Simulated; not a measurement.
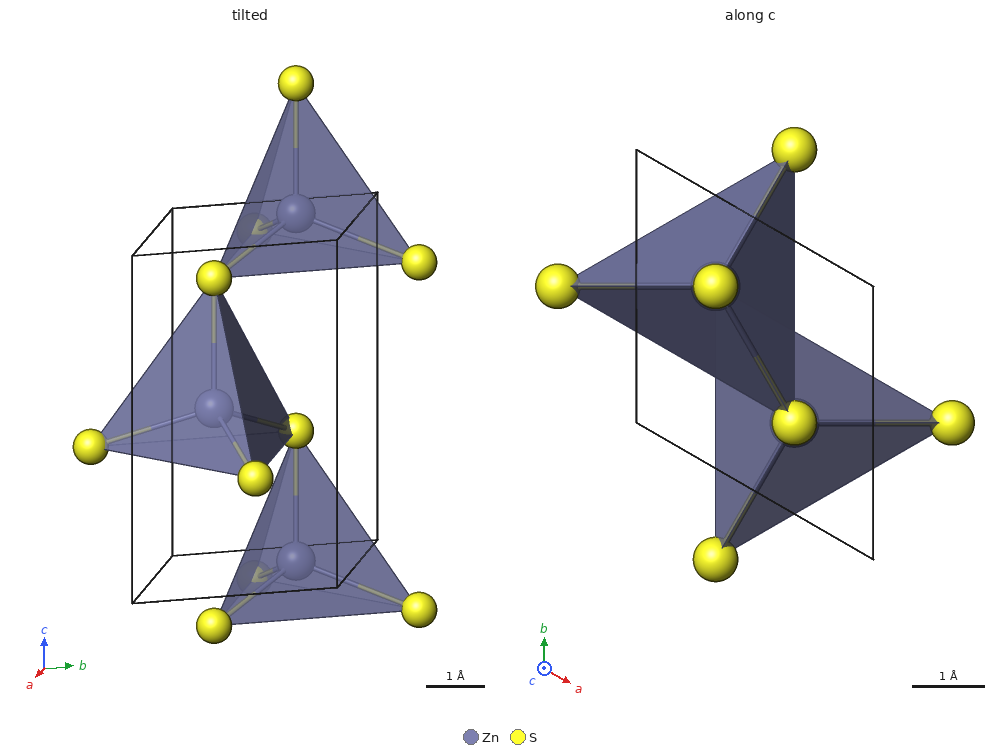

Shown here is a polyhedral view of the crystal, taken slightly off an axis and along the c axis. Atoms at the boundary of the conventional unit cell (the box) are drawn once for each face, edge or corner they touch. Some atoms of the next cells are drawn as well.

ZnS, wurtzite, space group P6_3mc (No. 186), a = 3.805 Å, b = 3.805 Å, c = 6.244 Å, α = 90.00°, β = 90.00°, γ = 120.00°. It goes back to a structure listed in the Materials Project. Earlier steps of the study may have refined or changed the cell and positions. It was the input of a calculation with the program.

This one geometry was computed with an electronic-structure code (DFT, plane waves, PAW) at six levels of theory: r2SCAN, Hartree-Fock, HSE06, PBE, dielectric-dependent PBE0 (fraction 1/eps_inf of PBE) and r2SCAN0. It was relaxed beforehand with r2SCAN.

> Which level gives the highest pressure at this volume, and what does that say about its equilibrium volume?

Highest: Hartree-Fock (9.4 GPa), which points to the largest equilibrium volume. Lowest, with the smallest volume: r2SCAN (0.0 GPa) and r2SCAN0 (0.2 GPa). Levels within 0.5 GPa of each other can't be told apart.

> How does the band gap change with the level of theory?

PBE: a gap of 2.21 eV, direct; r2SCAN: a gap of 2.78 eV, direct; HSE06: a gap of 3.44 eV, direct; dielectric-dependent PBE0 (fraction 1/eps_inf of PBE): a gap of 3.50 eV, direct; r2SCAN0: a gap of 4.46 eV, direct; Hartree-Fock: a gap of 10.34 eV, direct.

> Collect the results in a table.

| level | cutoff (eV) | k-mesh of the run's cell | gap (eV) | pressure (GPa) |
| --- | --- | --- | --- | --- |
| r2SCAN | 500 | 12×12×4 | 2.78 | 0.0 |
| Hartree-Fock | 420 | 6×6×4 | 10.34 | 9.4 |
| HSE06 | 420 | 6×6×4 | 3.44 | 1.6 |
| PBE | 420 | 12×12×4 | 2.21 | 2.3 |
| dielectric-dependent PBE0 (fraction 1/eps_inf of PBE) | 420 | 6×6×4 | 3.50 | 1.6 |
| r2SCAN0 | 500 | 6×6×4 | 4.46 | 0.2 |

Gaps are taken on the k-mesh or band path of each run.

Time and hardware: 6 timed runs behind this (inputs of 4 atoms) needed 9.1 s to 3.1 min of wall time each (median 92 s), on 2 threads of AMD EPYC 7R13 (Zen 3), plus one NVIDIA H100 GPU for 4 of the runs. Among them: PBE band structure, 9.1 s on 2 threads; r2SCAN single point, 14 s on 2 threads; HSE06 single point, 90 s on one NVIDIA H100 GPU, with 2 threads; r2SCAN0 single point, 95 s on one NVIDIA H100 GPU, with 2 threads. This isn't a like-for-like benchmark. The hosts were shared, so the times are rough. The program was a development build.
